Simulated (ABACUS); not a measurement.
# Electronic-structure run of WS2 (part 1 of 3)

System: WS2 (P-6m2, 3 atoms in the cell).
Method: Kohn-Sham DFT of a periodic cell, r2SCAN, SG15 ONCV 1.2 PBE (ABACUS 3.10.1).

The structure derives from a Materials Project entry. The run did not end well.

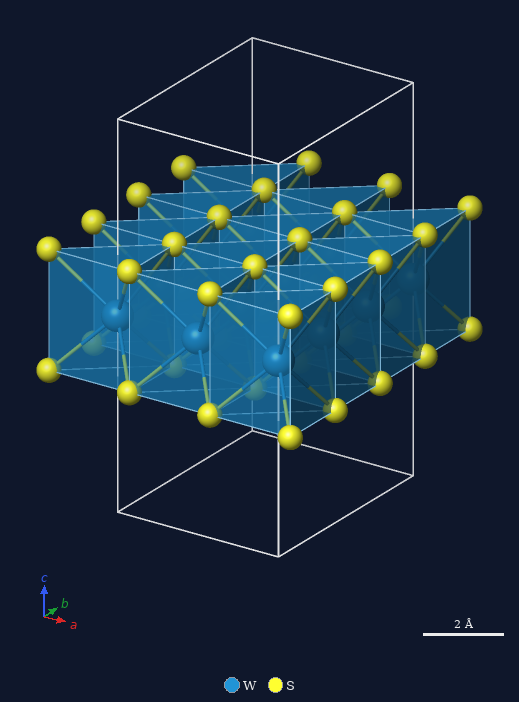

*The input geometry (polyhedral view of the 2 × 3 repeat of the cell, with the vacuum cut short, seen slightly off an axis; polyhedra are completed across the faces of the cell). An atom can appear more than once, as a periodic image.*

What the run reported:

- outcome: stopped at the time limit
- space group (tolerance 0.01 Å): P-6m2 (187)
- electrons treated: 40
- free energy: −7994.8572 eV
- Fermi energy: −2.753 eV
- hardware: 4 threads of Intel Xeon (Granite Rapids), 32 GiB of memory available, shared host

The run was cut off by its time limit, so the output is incomplete. Further notes kept with the run: time limit reached.

Input file:
```
INPUT_PARAMETERS
suffix              WS2
calculation         scf
basis_type          pw
pseudo_dir          ./
latname             hexagonal
symmetry            1
dft_functional      MGGA_X_R2SCAN+MGGA_C_R2SCAN
ecutwfc             86
pseudo_rcut         7
nspin               1
nbands              30
ks_solver           dav
smearing_method     fd
smearing_sigma      0.00367493
scf_thr             1e-08
scf_nmax            100
mixing_type         broyden
mixing_beta         0.7
cal_force           1
cal_stress          1
mixing_tau          1
out_chg             1
kpar                4
```

File STRU:
```
ATOMIC_SPECIES
W 183.8400 W_ONCV_PBE-1.2.upf
S 32.0600 S_ONCV_PBE-1.2.upf

LATTICE_CONSTANT
6.0159740246

LATTICE_PARAMETERS
5.3244827413

ATOMIC_POSITIONS
Direct

W
0.0
1
0.0000000000 0.0000000000 0.0000000000 1 1 1

S
0.0
2
0.3333333333 0.6666666667 0.0920005100 1 1 1
0.3333333333 0.6666666667 0.9079994900 1 1 1
```

File KPT:
```
K_POINTS
0
Gamma
6 6 1 0 0 0
```

Launched with:
```bash
OMP_NUM_THREADS=1 mpirun -np 4 abacus > log
```

What the program printed:
```
ABACUS v3.10.1

               Atomic-orbital Based Ab-initio Computation at UStc

 ------------------------------------------------------------------------------------

 READING GENERAL INFORMATION
                           global_out_dir = OUT.WS2/
                           global_in_card = INPUT
                               pseudo_dir = ./
                              orbital_dir =
                                    DSIZE = 4
                                    GSIZE = 1

 READING UNITCELL INFORMATION
                                    ntype = 2
                  lattice constant (Bohr) = 6.01597
              lattice constant (Angstrom) = 3.18352

 READING ATOM TYPE 1
                               atom label = W
                      L=0, number of zeta = 1
                      L=1, number of zeta = 1
                      L=2, number of zeta = 1
             number of atom for this type = 1

 READING ATOM TYPE 2
                               atom label = S
                      L=0, number of zeta = 1
                      L=1, number of zeta = 1
                      L=2, number of zeta = 1
             number of atom for this type = 2

                        TOTAL ATOM NUMBER = 3
DIRECT COORDINATES
    atom                   x                   y                   z     mag                  vx                  vy                  vz
taud_W1            0.0000000000        0.0000000000        0.0000000000  0.0000        0.0000000000        0.0000000000        0.0000000000
taud_S1            0.3333333333        0.6666666667        0.0920005100  0.0000        0.0000000000        0.0000000000        0.0000000000
taud_S2            0.3333333333        0.6666666667        0.9079994900  0.0000        0.0000000000        0.0000000000        0.0000000000

                          Volume (Bohr^3) = 1003.98
                             Volume (A^3) = 148.775

 Lattice vectors: (Cartesian coordinate: in unit of a_0)
                   +1                  +0                  +0
                 -0.5           +0.866025                  +0
                   +0                  +0            +5.32448
 Reciprocal vectors: (Cartesian coordinate: in unit of 2 pi/a_0)
                   +1            +0.57735                  -0
                   -0             +1.1547                  -0
                   +0                  -0           +0.187812
 The esolver type has been set to : ksdft_pw

                PAO radial cut off (Bohr) = 7

 Read in pseudopotential file is W_ONCV_PBE-1.2.upf
                     pseudopotential type = NC
          exchange-correlation functional = PBE
                 nonlocal core correction = 0
                        valence electrons = 28
                                     lmax = 3
                           number of zeta = 0
                     number of projectors = 8
                           L of projector = 0
                           L of projector = 0
                           L of projector = 1
                           L of projector = 1
                           L of projector = 2
                           L of projector = 2
                           L of projector = 3
                           L of projector = 3
 XC functional updated to : MGGA_X_R2SCAN+MGGA_C_R2SCAN
          exchange-correlation functional = MGGA_X_R2SCAN+MGGA_C_R2SCAN
                PAO radial cut off (Bohr) = 7

 Read in pseudopotential file is S_ONCV_PBE-1.2.upf
                     pseudopotential type = NC
          exchange-correlation functional = PBE
                 nonlocal core correction = 0
                        valence electrons = 6
                                     lmax = 1
                           number of zeta = 0
                     number of projectors = 4
                           L of projector = 0
                           L of projector = 0
                           L of projector = 1
                           L of projector = 1
 XC functional updated to : MGGA_X_R2SCAN+MGGA_C_R2SCAN
          exchange-correlation functional = MGGA_X_R2SCAN+MGGA_C_R2SCAN
     initial pseudo atomic orbital number = 0

 SETUP THE ELECTRONS NUMBER
             electron number of element W = 28
       total electron number of element W = 28
             electron number of element S = 6
       total electron number of element S = 12
            AUTOSET number of electrons:  = 40
                           occupied bands = 20
                                   NBANDS = 30
                                   NLOCAL = 27

%%%%%%%%%%%%%%%%%%%%%%%%%%%%%%%%%%%%%%%%%%%%%%%%%%%%%%%%%%%%%%%%%%%%%%%%%%%%%%%%%%%%%%%%%%%%%%%%%%%%%%%%%%
 Warning: the number of valence electrons in pseudopotential > 6 for W: [Xe] 4f14 5d4 6s2
 Pseudopotentials with additional electrons can yield (more) accurate outcomes, but may be less efficient.
 If you're confident that your chosen pseudopotential is appropriate, you can safely ignore this warning.
%%%%%%%%%%%%%%%%%%%%%%%%%%%%%%%%%%%%%%%%%%%%%%%%%%%%%%%%%%%%%%%%%%%%%%%%%%%%%%%%%%%%%%%%%%%%%%%%%%%%%%%%%%

 SETUP THE PLANE WAVE BASIS
 energy cutoff for charge/potential (unit:Ry) = 344
            fft grid for charge/potential = [ 36, 36, 192 ]
                        fft grid division = [ 1, 1, 1 ]
        big fft grid for charge/potential = [ 36, 36, 192 ]
                                     nbxx = 248832
                                     nrxx = 248832

 SETUP PLANE WAVES FOR CHARGE/POTENTIAL
                    number of plane waves = 108099
                         number of sticks = 847

 PARALLEL PW FOR CHARGE/POTENTIAL
     PROC   COLUMNS(POT)             PW
        1            847         108099
 --------------- sum -------------------
        1            847         108099
                            number of |g| = 5084
                                  max |g| = 315.294
                                  min |g| = 0

----------- Double Check Mixing Parameters Begin ------------
mixing_type: broyden
mixing_beta: 0.7
mixing_gg0: 1
mixing_gg0_min: 0.1
mixing_ndim: 8
----------- Double Check Mixing Parameters End ------------

 LATTICE VECTORS: (CARTESIAN COORDINATE: IN UNIT OF A0)
                   +1                  +0                  +0
                 -0.5           +0.866025                  +0
                   +0                  +0            +5.32448
                       right hand lattice = 1
                                   NORM_A = 1
                                   NORM_B = 1
                                   NORM_C = 5.32448
                           ALPHA (DEGREE) = 90
                           BETA  (DEGREE) = 90
                           GAMMA (DEGREE) = 120

 The lattice vectors have been changed (STRU_SIMPLE.cif)

(for optimal symmetric configuration:)
                             BRAVAIS TYPE = 4
                     BRAVAIS LATTICE NAME = 04. Hexagonal cell
                                    ibrav = 4
                                    IBRAV = 4
                                  BRAVAIS = HEXAGONAL CELL
                       LATTICE CONSTANT A = 1
                                C/A RATIO = 5.32448
Original cell was already a primitive cell.
                        ROTATION MATRICES = 24
              PURE POINT GROUP OPERATIONS = 12
                   SPACE GROUP OPERATIONS = 12
                                       C2 = 3
                                       C3 = 2
                                       C4 = 0
                                       C6 = 0
                                       S1 = 4
                                       S3 = 2
                                       S4 = 0
                                       S6 = 0
                              POINT GROUP = D_3h
                                       C2 = 3
                                       C3 = 2
                                       C4 = 0
                                       C6 = 0
                                       S1 = 4
                                       S3 = 2
                                       S4 = 0
                                       S6 = 0
               POINT GROUP IN SPACE GROUP = D_3h

 SETUP K-POINTS
                                    nspin = 1
                   Input type of k points = Monkhorst-Pack(Gamma)
                                   nkstot = 36
                       right hand lattice = 1
(for reciprocal lattice: )
                             BRAVAIS TYPE = 4
                     BRAVAIS LATTICE NAME = 04. Hexagonal cell
                                    ibrav = 4
                       right hand lattice = 1
(for k-lattice: )
                             BRAVAIS TYPE = 4
                     BRAVAIS LATTICE NAME = 04. Hexagonal cell
                                    ibrav = 4
                       right hand lattice = 1
                        ROTATION MATRICES = 24
                               nkstot_ibz = 7
K-POINTS REDUCTION ACCORDING TO SYMMETRY
     IBZ    DIRECT_X    DIRECT_Y    DIRECT_Z  WEIGHT  ibz2bz
       1  0.00000000  0.00000000  0.00000000  0.0278       0
       2 -0.16666667  0.16666667  0.00000000  0.1667       1
       3 -0.33333333  0.33333333  0.00000000  0.1667       2
       4  0.50000000  0.50000000  0.00000000  0.0833       3
       5 -0.16666667  0.33333333  0.00000000  0.1667       7
       6  0.50000000  0.33333333  0.00000000  0.3333       8
       7  0.33333333  0.33333333  0.00000000  0.0556      14

                               nkstot now = 7
[... K-POINTS DIRECT COORDINATES: 7 rows ...]

           k-point number in this process = 2
       minimum distributed K point number = 1
[... stars of the k points ...]

[... K-POINTS CARTESIAN COORDINATES: 2 rows ...]

[... K-POINTS DIRECT COORDINATES: 2 rows ...]

 SETUP PLANE WAVES FOR WAVE FUNCTIONS
     energy cutoff for wavefunc (unit:Ry) = 86
              fft grid for wave functions = [ 36, 36, 192 ]
                    number of plane waves = 14371
                         number of sticks = 223

 PARALLEL PW FOR WAVE FUNCTIONS
     PROC   COLUMNS(POT)             PW
        1            223          14371
 --------------- sum -------------------
        1            223          14371

 SETUP NONLOCAL PSEUDOPOTENTIALS IN PLANE WAVE BASIS
 W non-local projectors:
 projector 1 L=0
 projector 2 L=0
 projector 3 L=1
 projector 4 L=1
 projector 5 L=2
 projector 6 L=2
 projector 7 L=3
 projector 8 L=3
 S non-local projectors:
 projector 1 L=0
 projector 2 L=0
 projector 3 L=1
 projector 4 L=1
      TOTAL NUMBER OF NONLOCAL PROJECTORS = 48

 Init Non-Local PseudoPotential table :
 Init Non-Local-Pseudopotential done.

                                     npwx = 13499

 -------------------------------------------
 SELF-CONSISTENT
 -------------------------------------------
                                 init_chg = atomic

 PW ALGORITHM --------------- ION=   1  ELEC=   1--------------------------------

 Notice: Threshold on eigenvalues was too large.
 hsover_error=0.4 > DRHO=0.0913119
 Origin diag ethr = 0.01
 New diag ethr = 0.00022828

 Density error is 0.0801926882091
                          Error Threshold = 0.000228279736517
----------------------------------------------------------
     Energy           Rydberg                 eV
----------------------------------------------------------
 E_KohnSham     -583.7867497477      -7942.8262134688
 E_Harris       -583.7563962575      -7942.4132330479
 E_Fermi        0.1354274110         1.8425844554
----------------------------------------------------------

 PW ALGORITHM --------------- ION=   1  ELEC=   2--------------------------------

 Density error is 3995.96685877
                          Error Threshold = 0.000200481720523
----------------------------------------------------------
     Energy           Rydberg                 eV
----------------------------------------------------------
 E_KohnSham     426.2682336327       5799.6768538000
 E_Harris       -5115.4174214262     -69598.8245798640
 E_Fermi        -3.2499387936        -44.2176857439
----------------------------------------------------------

 PW ALGORITHM --------------- ION=   1  ELEC=   3--------------------------------
```
